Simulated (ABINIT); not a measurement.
# Run report: Mn, geometry relaxation (part 3 of 3)

Mn (P6₃/mmc, 2 atoms in the cell); Kohn-Sham DFT of a periodic cell, LDA, PseudoDojo NC SR LDA v0.4.1 standard, spin-polarised (ABINIT 10.8.3); cutoff 1306.15 eV, 9×9×5 k-mesh, fermi-dirac of 0.05 eV, collinear spins. The structure derives from a Materials Project entry.

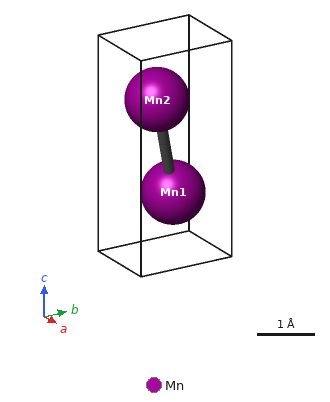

Figure 1. The geometry at step 3 of the log (ball-and-stick view of the cell of the calculation, seen slightly off an axis; atoms are numbered from 1 in the order of the input).

## Log, continued
```
 ------------------------------------------------------------------------------------------------------------
  Sum:                13.144041    13.144041     26.288082    -0.000000
 Total magnetization (from the atomic spheres):               -0.000000
 Total magnetization (exact up - dn):                         -0.000000

---OUTPUT-----------------------------------------------------------------------

 Cartesian coordinates (xcart) [bohr]
 -6.16873329510063E-11  2.65367480147647E+00  1.85346724012979E+00
  2.29814979129658E+00  1.32683740073823E+00  5.56040172038937E+00
 Reduced coordinates (xred)
  3.33333333333333E-01  6.66666666666667E-01  2.50000000000000E-01
  6.66666666666667E-01  3.33333333333333E-01  7.50000000000000E-01
 Cartesian forces (fcart) [Ha/bohr]; max,rms= 7.02995E-28 4.68663E-28 (free atoms)
 -7.02994704692187E-28 -4.05874181985622E-28 -0.00000000000000E+00
  7.02994704692187E-28  4.05874181985622E-28 -0.00000000000000E+00
 Gradient of E wrt nuclear positions in reduced coordinates (gred)
  3.23117426778527E-27  1.03302241022157E-43  0.00000000000000E+00
 -3.23117426778527E-27 -1.03302241022157E-43 -0.00000000000000E+00
 Scale of Primitive Cell (acell) [bohr]
  4.59629958265485E+00  4.59629958290185E+00  7.41386896051915E+00
 Real space primitive translations (rprimd) [bohr]
  4.59629958265485E+00  0.00000000000000E+00  0.00000000000000E+00
 -2.29814979141995E+00  3.98051220221470E+00  0.00000000000000E+00
  0.00000000000000E+00  0.00000000000000E+00  7.41386896051915E+00
 Unitary Cell Volume (ucvol) [Bohr^3]=  1.35641377968686E+02
 Angles (23,13,12)= [degrees]
  9.00000000000000E+01  9.00000000000000E+01  1.19999999999554E+02
 Lengths [Bohr]
  4.59629958265485E+00  4.59629958290185E+00  7.41386896051915E+00
 Stress tensor in cartesian coordinates (strten) [Ha/bohr^3]
  2.15018597447825E-07  1.23843452788335E-12  0.00000000000000E+00
  1.23843452788335E-12  2.15012392813796E-07  0.00000000000000E+00
  0.00000000000000E+00  0.00000000000000E+00  1.44608935730844E-06
 Total energy (etotal) [Ha]= -2.17614294262240E+02

 Difference of energy with previous step (new-old):
           Absolute (Ha)=-3.29322E-07
           Relative     =-1.51333E-09

--- Iteration: ( 6/50) Internal Cycle: (1/1)
--------------------------------------------------------------------------------

---SELF-CONSISTENT-FIELD CONVERGENCE--------------------------------------------

--- !BeginCycle
iteration_state: {dtset: 1, itime: 6, icycle: 1, }
solver: {iscf: 7, nstep: 80, nline: 4, wfoptalg: 0, }
tolerances: {tolvrs: 1.00E-12, }
...

     iter   Etot(hartree)      deltaE(h)  residm     vres2   difmagsph maxmagsph
 ETOT  1  -217.61429400390    -2.176E+02 1.965E-06 2.096E-03 0.000E+00 0.000E+00
 ETOT  2  -217.61429385553     1.484E-07 2.017E-06 3.087E-03 0.000E+00 0.000E+00
 ETOT  3  -217.61429426303    -4.075E-07 9.240E-07 3.892E-05 0.000E+00 0.000E+00
 ETOT  4  -217.61429426893    -5.892E-09 2.174E-06 6.883E-07 0.000E+00 0.000E+00
 ETOT  5  -217.61429426906    -1.316E-10 7.305E-07 9.315E-10 0.000E+00 0.000E+00
 ETOT  6  -217.61429426906    -5.116E-13 2.278E-06 1.382E-11 0.000E+00 0.000E+00
 ETOT  7  -217.61429426906     8.527E-14 6.874E-07 1.690E-13 0.000E+00 0.000E+00

 At SCF step    7       vres2   =  1.69E-13 < tolvrs=  1.00E-12 =>converged.

 Cartesian components of stress tensor (hartree/bohr^3)
  sigma(1 1)=  9.22345812E-08  sigma(3 2)=  0.00000000E+00
  sigma(2 2)=  9.22283760E-08  sigma(3 1)=  0.00000000E+00
  sigma(3 3)=  1.46703975E-07  sigma(2 1)=  1.23854757E-12

--- !ResultsGS
iteration_state: {dtset: 1, itime: 6, icycle: 1, }
comment   : Summary of ground state results
lattice_vectors:
- [  4.5963360,   0.0000000,   0.0000000, ]
- [ -2.2981680,   3.9805437,   0.0000000, ]
- [  0.0000000,   0.0000000,   7.4134162, ]
lattice_lengths: [   4.59634,    4.59634,    7.41342, ]
lattice_angles: [ 90.000,  90.000, 120.000, ] # degrees, (23, 13, 12)
lattice_volume:   1.3563524E+02
convergence: {deltae:  8.527E-14, res2:  1.690E-13, residm:  6.874E-07, diffor: null, }
etotal    :  -2.17614294E+02
entropy   :   0.00000000E+00
fermie    :   5.47961409E-01
cartesian_stress_tensor: # hartree/bohr^3
- [  9.22345812E-08,   1.23854757E-12,   0.00000000E+00, ]
- [  1.23854757E-12,   9.22283760E-08,   0.00000000E+00, ]
- [  0.00000000E+00,   0.00000000E+00,   1.46703975E-07, ]
pressure_GPa:  -3.2478E-03
xred      :
- [  3.3333E-01,   6.6667E-01,   2.5000E-01, Mn]
- [  6.6667E-01,   3.3333E-01,   7.5000E-01, Mn]
cartesian_forces: # hartree/bohr
- [  0.00000000E+00,   2.70580647E-28,   2.83759742E-31, ]
- [  0.00000000E+00,  -2.70580647E-28,  -2.83759742E-31, ]
force_length_stats: {min:   2.70580796E-28, max:   2.70580796E-28, mean:   2.70580796E-28, }
...

 Integrated electronic and magnetization densities in atomic spheres:
 ------------------------------------------------------------------------------------------------------------
 Radius=ratsph(iatom), smearing ratsm=  0.0000. Diff(up-dn)=approximate z local magnetic moment.
    Atom    Radius    up_density   dn_density  Total(up+dn)  Diff(up-dn)
    1 Mn   2.00000     6.572004     6.572004     13.144008    -0.000000
    2 Mn   2.00000     6.572004     6.572004     13.144008    -0.000000
 ------------------------------------------------------------------------------------------------------------
  Sum:                13.144008    13.144008     26.288015    -0.000000
 Total magnetization (from the atomic spheres):               -0.000000
 Total magnetization (exact up - dn):                         -0.000000

---OUTPUT-----------------------------------------------------------------------

 Cartesian coordinates (xcart) [bohr]
 -6.16877770408891E-11  2.65369579868803E+00  1.85335406164955E+00
  2.29816797541520E+00  1.32684789934401E+00  5.56006218494866E+00
 Reduced coordinates (xred)
  3.33333333333333E-01  6.66666666666667E-01  2.50000000000000E-01
  6.66666666666667E-01  3.33333333333333E-01  7.50000000000000E-01
 Cartesian forces (fcart) [Ha/bohr]; max,rms= 2.70581E-28 1.56220E-28 (free atoms)
  0.00000000000000E+00  2.70580647009163E-28  2.83759741880763E-31
  0.00000000000000E+00 -2.70580647009163E-28 -2.83759741880763E-31
 Gradient of E wrt nuclear positions in reduced coordinates (gred)
 -0.00000000000000E+00 -1.07705808926176E-27 -2.10362908058937E-30
  0.00000000000000E+00  1.07705808926175E-27  2.10362908058937E-30
 Scale of Primitive Cell (acell) [bohr]
  4.59633595089208E+00  4.59633595113909E+00  7.41341624659822E+00
 Real space primitive translations (rprimd) [bohr]
  4.59633595089208E+00  0.00000000000000E+00  0.00000000000000E+00
 -2.29816797553857E+00  3.98054369803204E+00  0.00000000000000E+00
  0.00000000000000E+00  0.00000000000000E+00  7.41341624659822E+00
 Unitary Cell Volume (ucvol) [Bohr^3]=  1.35635241687059E+02
 Angles (23,13,12)= [degrees]
  9.00000000000000E+01  9.00000000000000E+01  1.19999999999554E+02
 Lengths [Bohr]
  4.59633595089208E+00  4.59633595113909E+00  7.41341624659822E+00
 Stress tensor in cartesian coordinates (strten) [Ha/bohr^3]
  9.22345811601999E-08  1.23854756973835E-12  0.00000000000000E+00
  1.23854756973835E-12  9.22283760057541E-08  0.00000000000000E+00
  0.00000000000000E+00  0.00000000000000E+00  1.46703974794604E-07
 Total energy (etotal) [Ha]= -2.17614294269059E+02

 Difference of energy with previous step (new-old):
           Absolute (Ha)=-6.81851E-09
           Relative     =-3.13330E-11

 At Broyd/MD step   6, gradients are converged :
  max grad (force/stress) = 1.4670E-05 < tolmxf= 2.0000E-05 ha/bohr (free atoms)

================================================================================

 ----iterations are completed or convergence reached----

 Mean square residual over all n,k,spin=   14.689E-10; max=  68.741E-08
 reduced coordinates (array xred) for    2 atoms
       0.333333333333      0.666666666667      0.250000000000
       0.666666666667      0.333333333333      0.750000000000
 rms dE/dt=  1.3905E-27; max dE/dt=  2.1541E-27; dE/dt below (all hartree)
    1       0.000000000000     -0.000000000000     -0.000000000000
    2       0.000000000000      0.000000000000      0.000000000000

 cartesian coordinates (angstrom) at end:
    1     -0.00000000003264     1.40427534038206     0.98075273249410
    2      1.21613811859177     0.70213767019103     2.94225819748231

 cartesian forces (hartree/bohr) at end:
    1      0.00000000000000     0.00000000000000     0.00000000000000
    2      0.00000000000000    -0.00000000000000    -0.00000000000000
 frms,max,avg= 1.5621990E-28 2.7058065E-28   0.000E+00  0.000E+00  0.000E+00 h/b

 cartesian forces (eV/Angstrom) at end:
    1      0.00000000000000     0.00000000000000     0.00000000000000
    2      0.00000000000000    -0.00000000000000    -0.00000000000000
 frms,max,avg= 8.0331500E-27 1.3913816E-26   0.000E+00  0.000E+00  0.000E+00 e/A
 length scales=  4.596335950892  4.596335951139  7.413416246598 bohr
              =  2.432276237216  2.432276237347  3.923010929976 angstroms
 Fermi (or HOMO) energy (hartree) =   0.54796   Average Vxc (hartree)=  -0.55838
 Magnetization (Bohr magneton)=  6.13109563E-11
 Total spin up =  1.50000000E+01   Total spin down =  1.50000000E+01
 Eigenvalues (hartree) for nkpt=  36  k points, SPIN UP:
 kpt#   1, nband= 21, wtk=  0.00247, kpt=  0.0000  0.0000  0.0000 (reduced coord)
  -2.33782   -2.32959   -1.21790   -1.18643   -1.18643   -1.18149   -1.18149   -1.18105
   0.23788    0.37233    0.50933    0.50933    0.50963    0.52898    0.52898    0.54926
   0.54926    0.58291    0.61411    0.61411    0.92019
      occupation numbers for kpt#   1
   1.00000    1.00000    1.00000    1.00000    1.00000    1.00000    1.00000    1.00000
   1.00000    1.00000    1.00000    1.00000    1.00000    0.99997    0.99997    0.33014
   0.33014    0.00000    0.00000    0.00000    0.00000
 prteigrs : prtvol=0 or 1, do not print more k-points.

 Eigenvalues (hartree) for nkpt=  36  k points, SPIN DOWN:
 kpt#   1, nband= 21, wtk=  0.00247, kpt=  0.0000  0.0000  0.0000 (reduced coord)
  -2.33782   -2.32959   -1.21790   -1.18643   -1.18643   -1.18149   -1.18149   -1.18105
   0.23788    0.37233    0.50933    0.50933    0.50963    0.52898    0.52898    0.54926
   0.54926    0.58291    0.61411    0.61411    0.92019
      occupation numbers for kpt#   1
   1.00000    1.00000    1.00000    1.00000    1.00000    1.00000    1.00000    1.00000
   1.00000    1.00000    1.00000    1.00000    1.00000    0.99997    0.99997    0.33014
   0.33014    0.00000    0.00000    0.00000    0.00000
 prteigrs : prtvol=0 or 1, do not print more k-points.

--- !EnergyTerms
iteration_state     : {dtset: 1, itime: 6, icycle: 1, }
comment             : Components of total free energy in Hartree
kinetic             :  9.56672272473518E+01
hartree             :  4.42199434444890E+01
xc                  : -3.62349478887256E+01
Ewald energy        : -1.59347682519258E+02
psp_core            :  7.22660627229650E+00
local_psp           : -1.54595636807411E+02
non_local_psp       : -1.45490617460274E+01
internal            : -2.17613551997284E+02
'-kT*entropy'       : -7.42271774569249E-04
total_energy        : -2.17614294269059E+02
total_energy_eV     : -5.92158661400193E+03
band_energy         : -1.72247885764767E+01
...

 Cartesian components of stress tensor (hartree/bohr^3)
  sigma(1 1)=  9.22345812E-08  sigma(3 2)=  0.00000000E+00
  sigma(2 2)=  9.22283760E-08  sigma(3 1)=  0.00000000E+00
  sigma(3 3)=  1.46703975E-07  sigma(2 1)=  1.23854757E-12

-Cartesian components of stress tensor (GPa)         [Pressure= -3.2478E-03 GPa]
- sigma(1 1)=  2.71363507E-03  sigma(3 2)=  0.00000000E+00
- sigma(2 2)=  2.71345250E-03  sigma(3 1)=  0.00000000E+00
- sigma(3 3)=  4.31617995E-03  sigma(2 1)=  3.64393276E-08

== END DATASET(S) ==============================================================
================================================================================

 -outvars: echo values of variables after computation  --------
            acell      4.5963359509E+00  4.5963359511E+00  7.4134162466E+00 Bohr
           etotal     -2.1761429427E+02
            fcart      0.0000000000E+00  2.7058064701E-28  2.8375974188E-31
                       0.0000000000E+00 -2.7058064701E-28 -2.8375974188E-31
            rprim      1.0000000000E+00  0.0000000000E+00  0.0000000000E+00
                      -4.9999999999E-01  8.6602540379E-01  0.0000000000E+00
                       0.0000000000E+00  0.0000000000E+00  1.0000000000E+00
           strten      9.2234581160E-08  9.2228376006E-08  1.4670397479E-07
                       0.0000000000E+00  0.0000000000E+00  1.2385475697E-12
           xangst     -3.2643765779E-11  1.4042753404E+00  9.8075273249E-01
                       1.2161381186E+00  7.0213767019E-01  2.9422581975E+00
             xred      3.3333333333E-01  6.6666666667E-01  2.5000000000E-01
                       6.6666666667E-01  3.3333333333E-01  7.5000000000E-01
 Calculation completed.
```

## Trajectory as extended XYZ (Å, eV, eV/Å), 6 frames, from step=0 to step=5
```
2
Lattice="2.4836 0.0000 0.0000 -1.2418 2.1509 0.0000 0.0000 0.0000 4.0262" Properties=species:S:1:pos:R:3:forces:R:3 step=0 energy=-5921.49493
Mn    0.0000    1.4339    1.0065    0.0000   0.0000   0.0000
Mn    1.2418    0.7170    3.0196    0.0000   0.0000   0.0000
2
Lattice="2.4362 0.0000 0.0000 -1.2181 2.1098 0.0000 0.0000 0.0000 3.9400" Properties=species:S:1:pos:R:3:forces:R:3 step=1 energy=-5921.58528
Mn    0.0000    1.4065    0.9850    0.0000   0.0000   0.0000
Mn    1.2181    0.7033    2.9550    0.0000   0.0000   0.0000
2
Lattice="2.4307 0.0000 0.0000 -1.2153 2.1050 0.0000 0.0000 0.0000 3.9251" Properties=species:S:1:pos:R:3:forces:R:3 step=2 energy=-5921.58657
Mn    0.0000    1.4033    0.9813    0.0000   0.0000   0.0000
Mn    1.2153    0.7017    2.9438    0.0000   0.0000   0.0000
2
Lattice="2.4317 0.0000 0.0000 -1.2158 2.1059 0.0000 0.0000 0.0000 3.9245" Properties=species:S:1:pos:R:3:forces:R:3 step=3 energy=-5921.58661
Mn    0.0000    1.4039    0.9811    0.0000   0.0000   0.0000
Mn    1.2158    0.7020    2.9434    0.0000   0.0000   0.0000
2
Lattice="2.4323 0.0000 0.0000 -1.2161 2.1064 0.0000 0.0000 0.0000 3.9232" Properties=species:S:1:pos:R:3:forces:R:3 step=4 energy=-5921.58661
Mn    0.0000    1.4043    0.9808    0.0000   0.0000   0.0000
Mn    1.2161    0.7021    2.9424    0.0000   0.0000   0.0000
2
Lattice="2.4323 0.0000 0.0000 -1.2161 2.1064 0.0000 0.0000 0.0000 3.9230" Properties=species:S:1:pos:R:3:forces:R:3 step=5 energy=-5921.58661
Mn    0.0000    1.4043    0.9808    0.0000   0.0000   0.0000
Mn    1.2161    0.7021    2.9423    0.0000   0.0000   0.0000
```

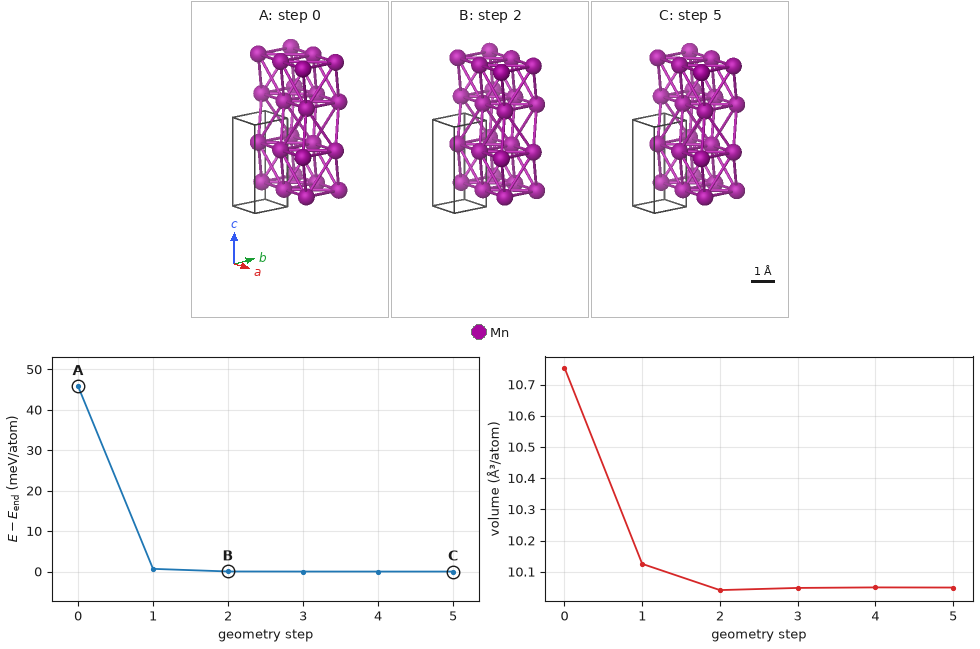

Figure 2. Frames of the relaxation (ball-and-stick view of the cell of the calculation, repeated 3 × 2 × 2, seen slightly off an axis) above the curves, on which the letters mark them (steps are counted from 0).

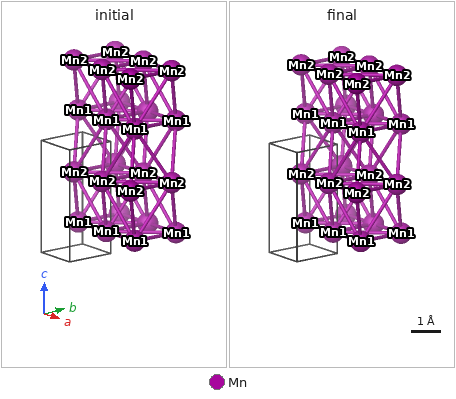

Figure 3. Before (left) and after (right) the relaxation, at one scale (ball-and-stick view of the cell of the calculation, repeated 3 × 2 × 2, seen slightly off an axis). The atoms keep their places relative to the cell (all moves are under 0.005 Å). The volume changes by −6.6 %, with a = b 2.484 → 2.432 Å (−2.1 %), c 4.026 → 3.923 Å (−2.6 %). Among the contacts that change: Mn1–Mn2 2.472 → 2.412 Å, Mn1–Mn1 2.484 → 2.432 Å. The space group stays P6_3/mmc (No. 194). After 5 geometry steps the energy has fallen by 45.8 meV per atom. All forces vanish by symmetry, so only the cell relaxes. (Atoms are counted from 1 in the order of the input.)

This output came from the following input.

## The input
```
pp_dirpath "./"
pseudos "Mn.upf"

acell 2.4836457705 2.4836457706 4.026195 Angstrom
rprim
     1.0000000000     0.0000000000     0.0000000000
    -0.5000000000     0.8660254038     0.0000000000
     0.0000000000     0.0000000000     1.0000000000
ntypat 1
znucl 25
natom 2
typat 1 1
chkprim 0
chksymtnons 0
tolsym 1.0e-6
xred
            1/3            2/3            1/4
            2/3            1/3            3/4

ecut 1306.146540 eV
ecutsm 0.5

kptopt 1
ngkpt 9 9 5
nshiftk 1
shiftk 0.0 0.0 0.0

ixc 7

nband 21
occopt 3
tsmear 0.00183747

nsppol 2
spinat
     0.0000000000     0.0000000000     4.0000000000
     0.0000000000     0.0000000000     4.0000000000

nstep 80
tolvrs 1.0e-12

iomode 3
prteig 0
prtebands 0
prtwf 0
prtden 0

ionmov 2
optcell 2
ntime 50
tolmxf 2.0e-5
dilatmx 1.08
```

Command:
```bash
mpirun --bind-to none -np 4 abinit run.abi > log 2>&1
```

## Key numbers

```tsv
quantity	value
outcome	converged
space group (tolerance 0.01 Å)	P6₃/mmc (194)
electrons treated	30
free energy	−5921.5866 eV
gap on the k-point mesh	none (metallic)
net moment of the cell	0.00 μB
pressure	0.00 GPa
final volume	20.10 Å³
largest force (length of the vector) at the end	under 0.001 eV/Å
final cell	a = 2.432 Å, b = 2.432 Å, c = 3.923 Å, α = 90.00°, β = 90.00°, γ = 120.00°
hardware	4 threads of Intel Xeon (Granite Rapids), 16 GiB of memory available, shared host
wall time	1.9 min (CPU time 7.4 min)
peak memory	0.36 GiB
```
